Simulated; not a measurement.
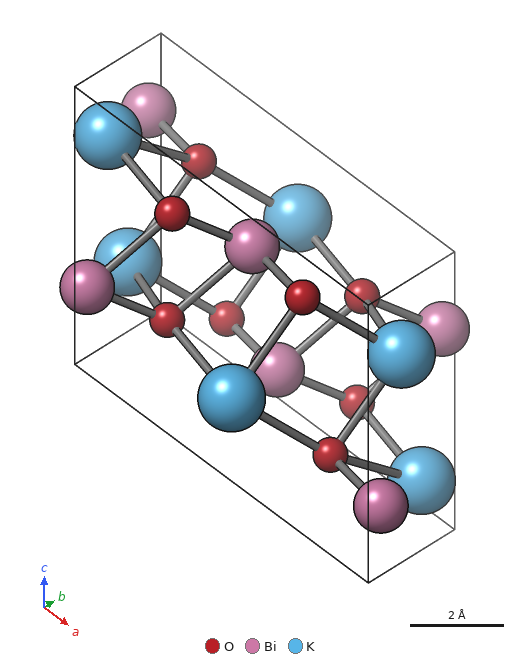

This ball-and-stick model is shown slightly off an axis. The wireframe shows the conventional unit cell. Cell: a = 7.95 Å, b = 8.02 Å, c = 6.07 Å, α = 90.00°, β = 124.90°, γ = 90.00°.

Provenance: a structure as deposited in the Crystallography Open Database, scaled to 104.9 % of the listed volume; not relaxed. It was the input of a calculation with the program.

State composition, symmetry and coordination.

This is KBiO$_{2}$. The lattice is base-centred monoclinic and the space group C2/c (No. 15). One cell contains 4 K, 4 Bi, 8 O, 16 atoms in all. O is coordinated by three K and two Bi (about 2.7 to 2.9 Å to K, 2.2 to 2.5 Å to Bi). The coordination shell of Bi holds four O at about 2.2 to 2.5 Å. Around each K lie six O at about 2.7 to 2.9 Å. With all bonds counted the structure is a three-dimensional framework. Leaving out the bonds to K, what remains is BiO2 chains along [101].

The numbers come from DFT, PAW plane waves, r2SCAN, using wavefunction cutoff 500 eV, k-points about 0.25 Å⁻¹ apart, Gaussian smearing of 0.024 eV, no spin polarisation.

Metal or not?

A semiconductor at this level, with a gap of 1.64 eV on the k-mesh.

What net charge does each kind of atom have (Bader)?

K +0.83 e; Bi +1.66 e; O -1.24 e.

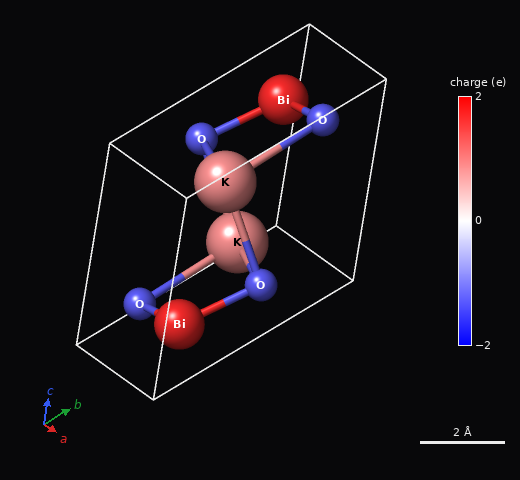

The atoms coloured by those charges. The run's cell of 8 atoms is drawn, so axes and origin can differ from the first picture.

Does the calculation find this structure at rest?

No. The largest force is 1.71 eV/Å, on Bi. The pressure is -5.8 GPa, so the cell would contract. The stress isn't hydrostatic: its largest component is 8.9 GPa in size.

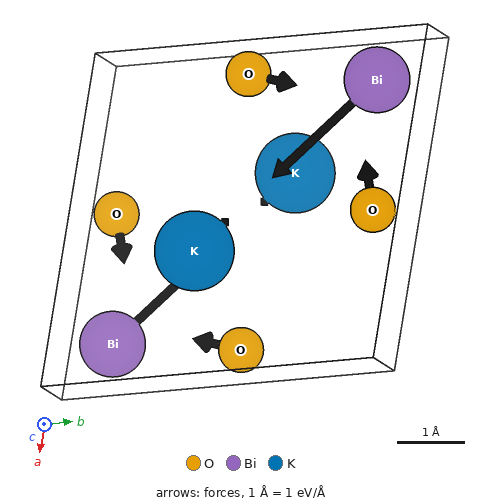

The forces as arrows. The run's cell of 8 atoms is drawn, so axes and origin can differ from the first picture.

Timing: the run behind this (8 atoms in its input) took 2 min of wall time on one thread (processor not recorded). The program was a development build.
